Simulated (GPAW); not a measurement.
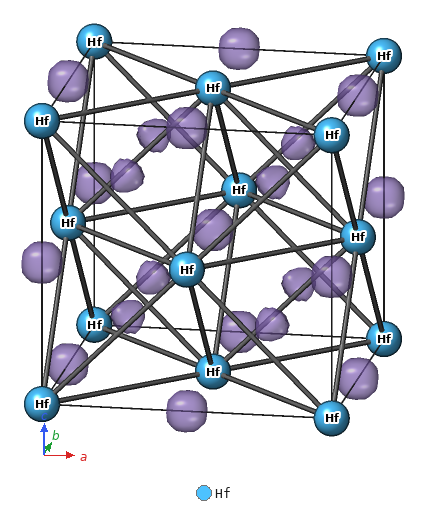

Figure. Hf. Isosurface of the electron localisation function at 0.65 (purple), seen slightly off an axis. Only the valence region is drawn (cores and ρ < 0.01 e/Å³ removed). Sticks mark near contacts.

Space group Fm-3m; computed pressure about 6 GPa in this cell.

Theory: Kohn-Sham DFT of a periodic cell, RPBE, GPAW PAW data sets (gpaw-data 1.2.1) (GPAW 26.7.0).

Input

```
from ase.dft.bandgap import bandgap
from ase.io import read, write
from ase.units import Bohr, GPa
from gpaw import GPAW, PW
from gpaw.elf import elf_from_dft_calculation

atoms = read('POSCAR')

calc = GPAW(mode=PW(600),
            xc='RPBE',
            kpts={'size': (10, 10, 10), 'gamma': True},
            occupations={'name': 'methfessel-paxton', 'order': 0, 'width': 0.05},
            nbands=14,
            convergence={'density': 1e-05, 'energy': 1e-05},
            maxiter=150,
            txt='gpaw.txt')
atoms.calc = calc
energy = atoms.get_potential_energy()
forces = atoms.get_forces()
stress = atoms.get_stress()
calc.write('gs.gpw')
write('result.traj', atoms)
print(f'Energy: {energy:.6f} eV')
print('Forces (eV/A):')
print(forces.round(4))
print('Stress (GPa):', (stress / GPa).round(3))
print('Fermi level:', round(calc.get_fermi_level(), 4), 'eV')
print(f'Gap: {bandgap(calc)[0]:.4f} eV, direct: {bandgap(calc, direct=True)[0]:.4f} eV')

# fields on the real-space grid
write('density.cube', atoms, data=calc.get_pseudo_density() * Bohr**3)
write('potential.cube', atoms, data=calc.get_electrostatic_potential())
write('elf.cube', atoms, data=elf_from_dft_calculation(calc).data)
```

Run with:

```sh
OMP_NUM_THREADS=1 python run.py
```

Below, planes, directions and counts refer to the conventional cell (a = 4.44 Å, b = 4.44 Å, c = 4.44 Å, α = 90.00°, β = 90.00°, γ = 90.00°).

> What do the ELF domains correspond to?

At this value the surface marks out twelve pockets between the atoms, centred on no nucleus (multi-centre or interstitial), counted in one cell of 4 atoms. Regions shared between cells count once. There are no localised bonds or lone pairs at this value.

Values along some short contacts:
Hf–Hf (3.14 Å): the ELF is about 0.25 at the midpoint: no shared electron pair shows on this line.

The RPBE single point behind this needed 7.8 s on one thread of Arm Neoverse V2. The host was shared with other jobs, which can slow a run.
